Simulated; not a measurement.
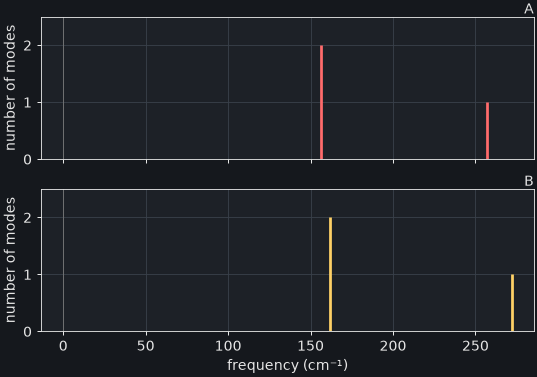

The figure compares two calculations of the zone-centre optical phonon frequencies (the three acoustic modes are left out). The first is for Rh, space group P6_3/mmc (No. 194).

Cell as given: a = 2.653 Å, b = 2.653 Å, c = 4.278 Å, α = 90.00°, β = 90.00°, γ = 120.00°; 2 atoms.

Method: harmonic phonon frequencies at the zone centre with atoms at rest in the given cell, without the long-range term of polar modes, the three translations left out, imaginary frequencies are negative; plane waves with PAW datasets, Γ-centred k mesh. Level: LDA, no spin polarisation.

| setting | value |
| --- | --- |
| wave cutoff | 420 eV |
| k mesh | 18×18×10 |
| occupations | Fermi–Dirac |
| smearing width | 0.15 eV |
| pressure | 7 GPa |
| phonon method | linear response |

In the second, the cell is expanded by 2.2 % in volume, to 13.32 Å³/atom, with shape and atoms relaxed (pressure 0 GPa against 7).

Which of A and B is the second calculation, and what did the change do?

A. The highest mode falls from 272.0 to 257.1 cm⁻¹ (−5.5 %) and the lowest optical mode falls from 162.0 to 156.2 cm⁻¹ (−3.6 %). The shift of the highest mode amounts to a Grüneisen parameter of 2.63.

For both, limits of the calculation: metal sensitive to the k mesh.

Time and hardware: of two timed runs behind this (LDA phonon), the shorter took 37 s of wall time and the longer 39 s, on one thread of Intel Xeon 6975P-C (Granite Rapids). Launch command: `dft run input.yaml --threads 1 --pin off --max-ram 3072MiB --backend cpu --events-out ev --progress --plain --runs-dir out`. The hosts were shared with other jobs. The program was a development build.
